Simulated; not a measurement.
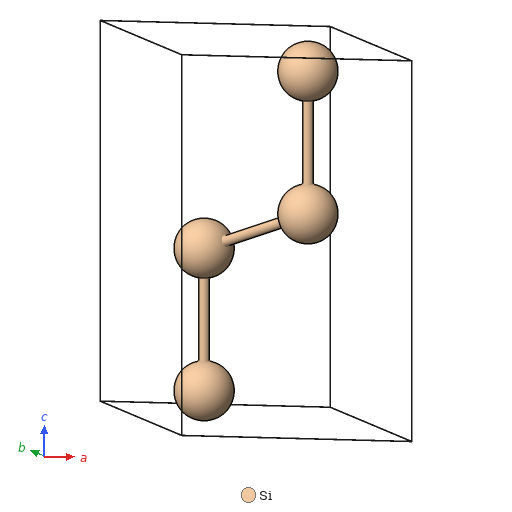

System: interstitial (added F) in Si. The picture shows the cell.

Starting cell:
```xyz
4
Lattice="3.8513 0.0000 0.0000 -1.9256 3.3353 0.0000 0.0000 0.0000 6.3650" Properties=species:S:1:pos:R:3 pbc="T T T"
Si    0.0000    2.2235    0.4004
Si    1.9257    1.1118    3.5829
Si    0.0000    2.2235    2.7821
Si    1.9257    1.1118    5.9646
```

How it was computed, with an electronic-structure code: charge states of a point defect in a periodic supercell, each relaxed, energies over the elements' standard states with the Fermi level at the host's valence band top, point-charge and potential alignment terms added, no band filling term, levels over that top; plane waves with PAW datasets; energies extrapolated to zero smearing. Level: PBE, allowed.

```tsv
setting	value
host atoms in supercell	16
wave cutoff	420 eV
k mesh	3×3×3
occupations	Gaussian
smearing width	0.02 eV
k shift	(0, 0, 0) (mesh steps)
start displacement	0 Å
defect kind	interstitial
removed element	none
added element	F
defect place	(0, 0, 0.25) (fraction of the host cell vector)
host gap	0.451 eV
static dielectric xx yy zz	(12.62, 12.62, 13.71)
```

Describe the result: the formation energy of each charge state against the Fermi level.

Of the charges run, −1 is the lowest at every Fermi level in the gap, so no transition level between them lies inside it. Of the charges run, the lowest is −1 at the valence band top, −1 at mid-gap and −1 at the conduction band bottom, 0.45 eV higher. With the Fermi level at mid-gap the formation energy is −2.2 eV against the elements' standard states.

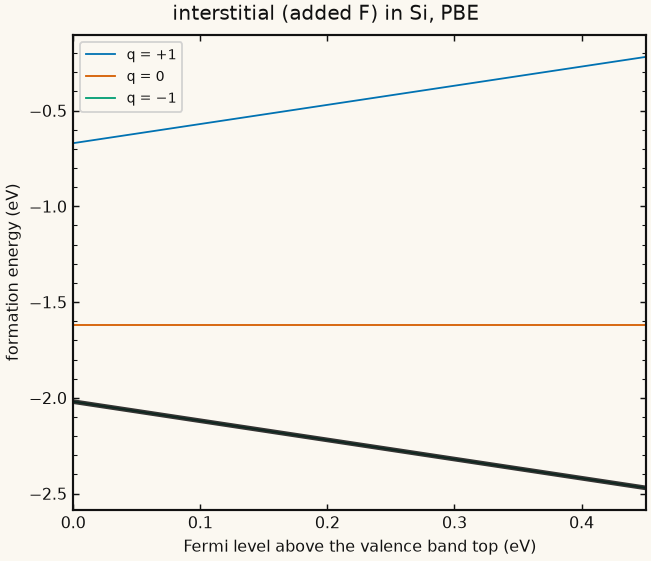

The thick line follows the lowest charge state; the axis spans the host's computed gap.

Note: a crossing between the sampled k points may be missed; bands overlap; charged cell in a neutralising background; coarse k mesh; narrow smearing for a metal; no spin polarisation, a magnetic state may lie lower; odd k mesh can miss points on the zone edge; potential alignment in doubt; small supercell; starting moments lost; symmetry that the supercell leaves at the site kept.

Wall-clock times: PBE single point (16 atoms), 4.3 s on 4 threads of Intel Xeon at 2.5 GHz (Skylake/Cascade Lake); PBE relaxation (3 runs, 17 atoms), 8.1 to 20 s each on 4 threads of Arm Neoverse V2. Launch command: `dft run input.yaml --threads 4 --pin off --max-ram 10240MiB --backend cpu --events-out ev --progress --plain --runs-dir out`. The times give a sense of scale, and aren't a controlled comparison. The machines were shared with other jobs. The program was a development build.
